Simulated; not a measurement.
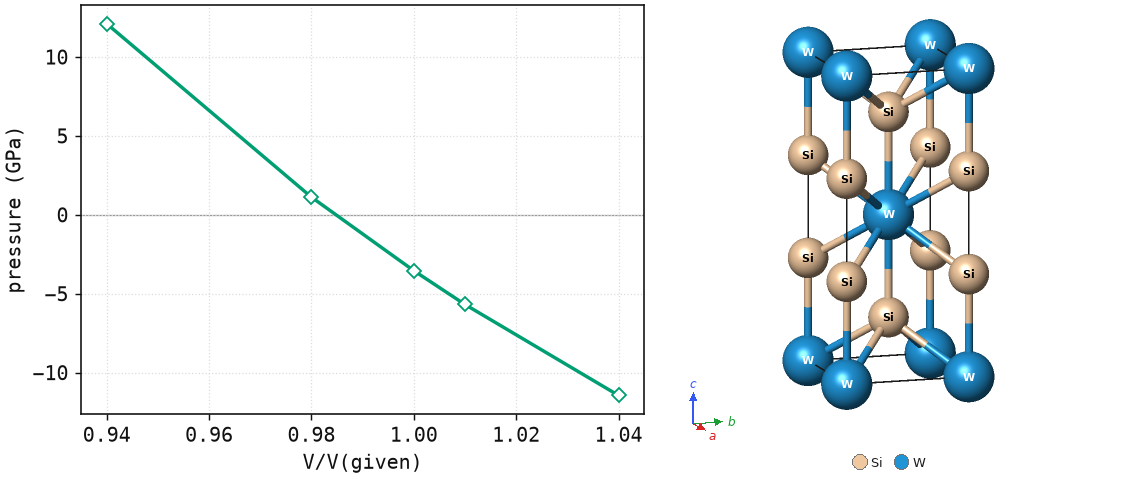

Plotted: pressure against V/V(given) for Si₂W, space group I4/mmm (No. 139). The conventional cell is drawn beside the plot.

Starting cell:
```cif
data_structure
_symmetry_space_group_name_H-M 'P 1'
_symmetry_Int_Tables_number 1
_cell_length_a 4.5478
_cell_length_b 4.5478
_cell_length_c 4.5478
_cell_angle_alpha 138.641
_cell_angle_beta 138.641
_cell_angle_gamma 59.923
_cell_volume 40.65
loop_
_atom_site_label
_atom_site_type_symbol
_atom_site_fract_x
_atom_site_fract_y
_atom_site_fract_z
_atom_site_occupancy
Si1 Si 0.33300 0.33300 0.00000 1
Si2 Si 0.66700 0.66700 0.00000 1
W1 W 0.00000 0.00000 0.00000 1
```

Method: periodic Kohn-Sham DFT of a crystal at fixed atoms, scaled to the stated factor times the given cell; pressure positive in compression. Level: PBEsol.

method frozen-core PAW; relativity scalar; k mesh 18×18×18; occupations Fermi–Dirac; smearing width 0.03 eV; wave cutoff 420 eV; PAW set soft_2.

V(given) is 13.55 Å³/atom.

From this curve and the settings, what does the calculation give for the largest field gradient Vzz at the same points?

The largest field gradient Vzz rises from −16.493 1e21 V/m² at V/V(given) 0.94 to −13.845 1e21 V/m² at 1.04.

```csv
V/V(given),largest field gradient Vzz (1e21 V/m²)
0.94,-16.493
0.98,-15.336
1.00,-14.801
1.01,-14.550
1.04,-13.845
```

Limits of the calculation: PAW files made with PBE; field gradient without spin-orbit coupling on heavy atoms; no gap: field gradients move with the k mesh; no spin-orbit coupling on heavy atoms; the atomic fractions, and in a volume scan the shape, are frozen while scaling, which makes layered, chain and framework solids too stiff.

Time and hardware: 5 timed runs behind this (inputs of 3 atoms) took 16 to 75 s of wall time each (median 23 s), on one thread of Intel Xeon Platinum 8259CL (Skylake/Cascade Lake). Launch command: `dft run input.yaml --threads 1 --pin off --max-ram 4096MiB --backend cpu --events-out ev --progress --plain --runs-dir out`. The hosts were shared, so the times are rough. The program was a development build.
